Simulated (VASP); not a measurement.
This input was run:

INCAR:
```
SYSTEM = Re2C
PREC = Accurate ; ENCUT = 520
EDIFF = 1E-6 ; ISMEAR = -1
SIGMA = 0.05 ; LREAL = .False.
LASPH = .True. ; NELM = 80
ALGO = Normal ; ISIF = 2
LWAVE = .False. ; LCHARG = .False.
LMAXMIX = 4 ; GGA = RE
NBANDS = 27
```

KPOINTS:
```
regular mesh
0
Gamma
  11 11 3
  0 0 0
```

POSCAR:
```
Re2C
1.0
    2.8557741595      0.0000000000      0.0000000000
   -1.4278870797      2.4731729696      0.0000000000
    0.0000000000      0.0000000000      9.8628597200
Re C
4 2
Direct
    0.3333333333      0.6666666667      0.8916501900
    0.6666666667      0.3333333333      0.3916501900
    0.6666666667      0.3333333333      0.1083498100
    0.3333333333      0.6666666667      0.6083498100
    0.6666666667      0.3333333333      0.7500000000
    0.3333333333      0.6666666667      0.2500000000
```

KPOINTS_OPT:
```
path GMKGALHA,LM,KH
15
line-mode
reciprocal
 0.0000000000  0.0000000000  0.0000000000  G
 0.5000000000  0.0000000000  0.0000000000  M

 0.5000000000  0.0000000000  0.0000000000  M
 0.3333333333  0.3333333333  0.0000000000  K

 0.3333333333  0.3333333333  0.0000000000  K
 0.0000000000  0.0000000000  0.0000000000  G

 0.0000000000  0.0000000000  0.0000000000  G
 0.0000000000  0.0000000000  0.5000000000  A

 0.0000000000  0.0000000000  0.5000000000  A
 0.5000000000  0.0000000000  0.5000000000  L

 0.5000000000  0.0000000000  0.5000000000  L
 0.3333333333  0.3333333333  0.5000000000  H

 0.3333333333  0.3333333333  0.5000000000  H
 0.0000000000  0.0000000000  0.5000000000  A

 0.5000000000  0.0000000000  0.5000000000  L
 0.5000000000  0.0000000000  0.0000000000  M

 0.3333333333  0.3333333333  0.0000000000  K
 0.3333333333  0.3333333333  0.5000000000  H
```

System: Re₂C, space group P6_3/mmc, 6 atoms in the cell.

VASP 6.6.1; revPBE, VASP PAW PBE potentials, release 64 (Re, C), no spin polarisation, no spin-orbit coupling, 11×11×3 k mesh, 520 eV cutoff, Fermi-Dirac smearing of 0.05 eV.

What will the band structure look like? The path is Γ–M–K–Γ–A–L–H–A|L–M|K–H.

A metal: 3 bands cross the Fermi level along this path. Bands cross the Fermi level on Γ–M, K–Γ, Γ–A, A–L, H–A, L–M and K–H, and not on M–K and L–H. At A the nearest levels lie 1.15 eV below and 0.94 eV above the Fermi level.

The PAW data sets were made with another functional. Spin-orbit coupling is left out, which matters for Re. The cell is at 6 GPa in this functional. The cell is a database's computed one.

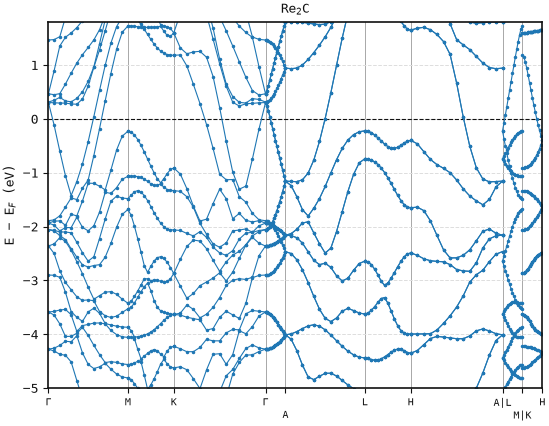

Band structure. Energies are counted from the Fermi level.

Timing: the revPBE band structure behind this (6 atoms in its input) took 4.7 min on one MPI rank of Intel Xeon Platinum 8259CL (Skylake/Cascade Lake). Launch command: `mpirun -np 1 vasp_std > vasp.out`. The host was shared, so the time is rough.
